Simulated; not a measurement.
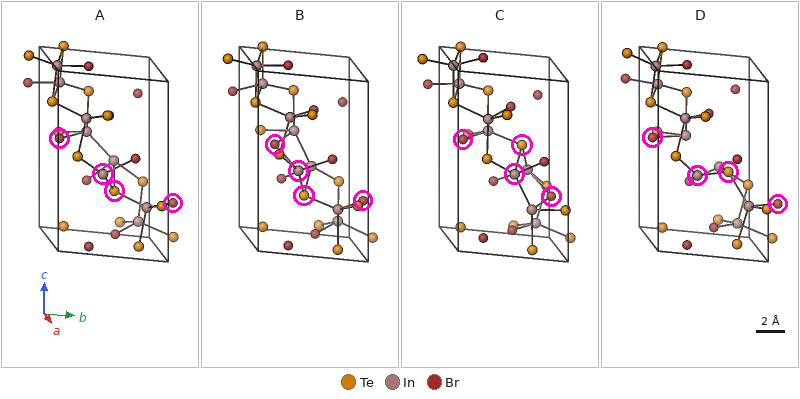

4 geometries from a converged minimum-energy path of a defect cell of composition In$_{8}$Te$_{7}$Br$_{8}$ with a Te vacancy (23 atoms in the cell), shuffled. The picture is a ball-and-stick view of the reduced simulation cell (origin moved), seen slightly off an axis. The atoms that move most are ringed. Lengths and directions refer to the drawn axes. Bonds to atoms that aren't drawn are left out.

Theory: DFT, PAW plane waves, PBE. Settings: plane-wave cutoff 420 eV; k-point mesh 1 × 2 × 2; Fermi-Dirac smearing 0.05 eV; 3 movable images; climbing image; force threshold 0.1 eV/Å; iteration limit 40.

### One of them is the converged climbing image. Which?

D. In order along the path, whose images run from 0 to 4: C (image 0, 0.00 eV), D (image 2, +0.72 eV), A (image 3, +0.22 eV), B (image 4, 0.00 eV). A Te atom travels furthest, 3.89 Å from end to end, along [1 −2 −3], on a path that bends up to 1.22 Å away from the straight line. At the highest image its nearest neighbour (In) is 2.83 Å away, against 2.79 Å at the start, and the surrounding atoms stand up to 1.56 Å off the mean of their end positions.

Limits of the set-up: the periodic images lie only 7.6 Å apart, so the values are limited by the cell's size.

The run took 21 min on 4 threads of Arm Neoverse V1, with other jobs on the host, peak memory 4 GiB.
